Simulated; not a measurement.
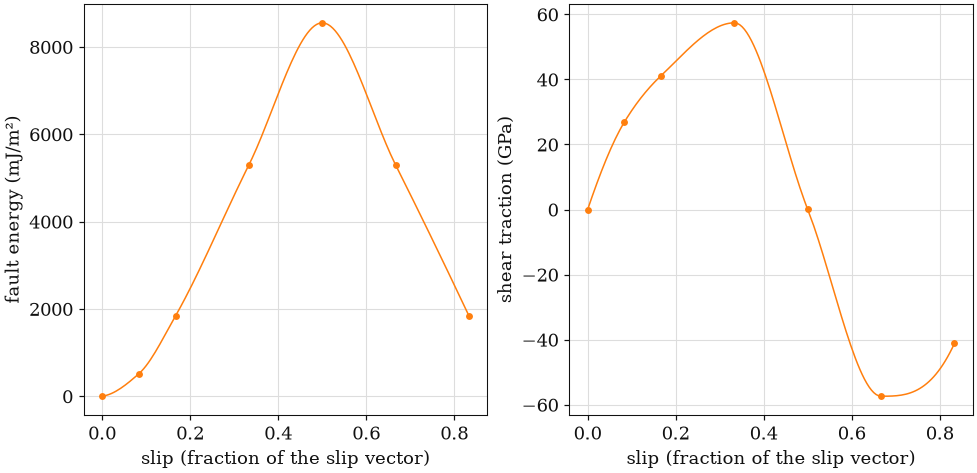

The plot gives the computed fault energy and shear traction against slip for Ti₃B₄, space group Immm (No. 71).

The given structure:
```
CELL_PARAMETERS angstrom
-3.03932 0.00000 0.00000
0.00000 -3.26112 0.00000
0.00000 0.00000 13.74700
ATOMIC_POSITIONS crystal
Ti 0.00000 0.50000 0.43517
Ti 0.50000 0.00000 0.93517
Ti 0.50000 0.00000 0.56483
Ti 0.00000 0.50000 0.06483
Ti 0.50000 0.50000 0.25000
Ti 0.00000 0.00000 0.75000
B 0.00000 0.50000 0.61832
B 0.50000 0.00000 0.11832
B 0.50000 0.00000 0.38168
B 0.00000 0.50000 0.88168
B 0.50000 0.50000 0.68565
B 0.00000 0.00000 0.18565
B 0.50000 0.50000 0.81435
B 0.00000 0.00000 0.31435
```

How it was computed, with an electronic-structure code: rigid slide of a crystal across a plane by tilting cell vector c, one fault a cell, unrelaxed, by plane-wave density functional theory with PAW datasets, free energies less that of the undisturbed cell; scalar-relativistic. Level: PBE, no spin polarisation.

```
          setting                                        value
      wave cutoff                                       420 eV
           k mesh                                      13×12×3
      occupations                                     Gaussian
   smearing width                                      0.15 eV
          k shift                       (0, 0, 0) (mesh steps)
            start                                      relaxed
height of the cut                0 (fraction of cell vector c)
      slip vector  (1, -1) (multiples of cell vectors a and b)
```

The points at slip 0.6667 and 0.8333 follow from computed ones by symmetry.

How high is the barrier to slip, and is there a metastable fault?

Answer. The highest fault energy among the points, a lower bound to the barrier to rigid slip along this vector, is 8550 mJ/m² at slip 0.5; no local minimum, hence no metastable fault, shows among the points.

What does the shear traction do across the range?

Answer. It goes from 0 GPa at slip 0.0000 to −41 GPa at 0.8333, not monotonically, with a high of 57 GPa at 0.3333 and a low of −57 GPa at 0.6667.

Note: atoms far too close at some points of the scan.

Run times: 5 of the runs behind this (PBE single point; inputs of 14 atoms) took 21 to 72 s of wall time each (median 53 s), on 2 threads of Arm Neoverse V2. Launch command: `dft run input.yaml --threads 2 --pin off --max-ram 5120MiB --backend cpu --events-out ev --progress --plain --runs-dir out`. The hosts were shared, and the program was a development build.
